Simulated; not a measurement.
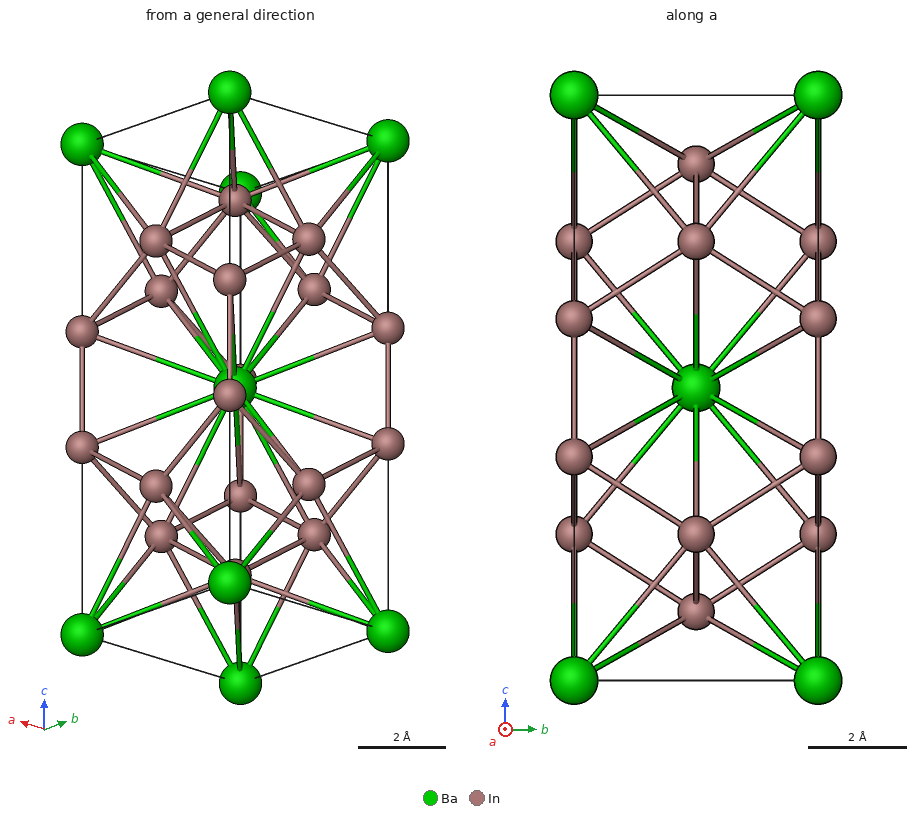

Shown here is a ball-and-stick view of the crystal, taken from a general direction and along the a axis. The conventional unit cell is drawn as a box.

Lattice: a = 5.03 Å, b = 5.03 Å, c = 12.07 Å, α = 90.00°, β = 90.00°, γ = 90.00°.

The bonds drawn are Ba–In up to 4.34 Å, In–In up to 3.26 Å (cut-off distances).

The composition is BaIn$_{4}$.

**Which of the Bravais lattices applies?**

Body-centred tetragonal.

**Which space group does it belong to?**

I4/mmm (No. 139), with Ba on 2a, In on 4d and In on 4e.

**Which atoms are bonded to Ba?**

16 In at about 3.8 to 3.9 Å.

**Describe the bonded network.**

The bonds build a three-dimensional framework.

Origin of the cell: a structure listed in the Materials Project. Earlier steps of the study may have refined or changed the cell and positions. A calculation with the program used it as input.

The PBE single point behind this (5 atoms in its input) took 11 s on one thread of Arm Neoverse V2, with a peak memory of 0.49 GiB. The host was shared, and the program was a development build.
